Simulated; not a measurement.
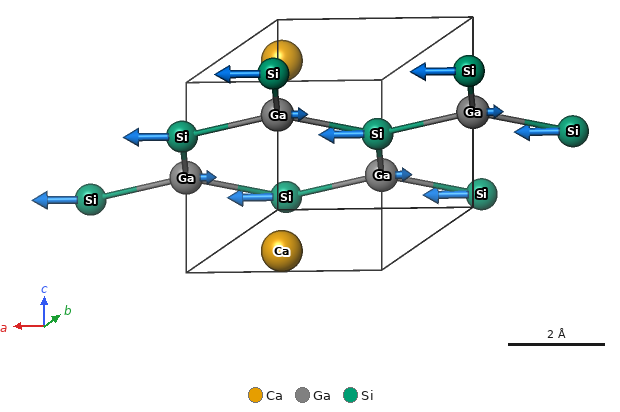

One vibrational mode of solid CaGaSi at the zone centre. Displacements are drawn as blue arrows; their common scale and sign are arbitrary. The picture is a ball-and-stick view of the cell of the calculation, seen from a free direction. Only the shorter bonds are drawn.

Theory: DFT PBEsol, scalar-relativistic, plane waves, PAW.

Input file:
```yaml
crystal:
  lattice:
    - [4.1055795331, 0.0, 0.0]
    - [-2.0527897666, 3.5555361729, 0.0]
    - [0.0, 0.0, 4.2862023592]
  atoms:
    - { symbol: Ca, position: [0.6666666667, 0.3333333333, 0.0] }
    - { symbol: Ga, position: [0.0, 0.0, 0.5] }
    - { symbol: Si, position: [0.3333333333, 0.6666666667, 0.5] }
basis:
  ecutwfc: 420
kpoints:
  mp_grid: { grid: [12, 12, 10] }
hamiltonian:
  xc: pbesol
scf:
  occupations: { method: fermi_dirac, width: 0.15 }
output:
  eigenvalues: true
phonons:
  method: dfpt
  eigenvectors: true
```

Launched with:
```bash
dft run input.yaml --threads 1 --pin off --max-ram 3072MiB --backend cpu --events-out ev --progress --plain --runs-dir out
```

The frequencies depend somewhat on the k-mesh and the smearing.

> What mode is this, and where does it lie in the spectrum?

This is the E′ mode (doubly degenerate; one member of the set is drawn) at 386 cm⁻¹, the highest optical level, infrared- and Raman-active by symmetry. The Ca atoms hardly move; the Si sublattice moves against the Ga sublattice, along a; it stretches short Ga–Si bonds (2.37 Å); the kinetic energy is shared as Si 74 %, Ga 26 %. In this calculation the crystal has no gap, so free carriers would screen its infrared response.

Run time: the PBEsol phonon run behind this took 5.7 min on one thread of Arm Neoverse N1, with a peak memory of 1.1 GiB. The host was shared, and the program was a development build.
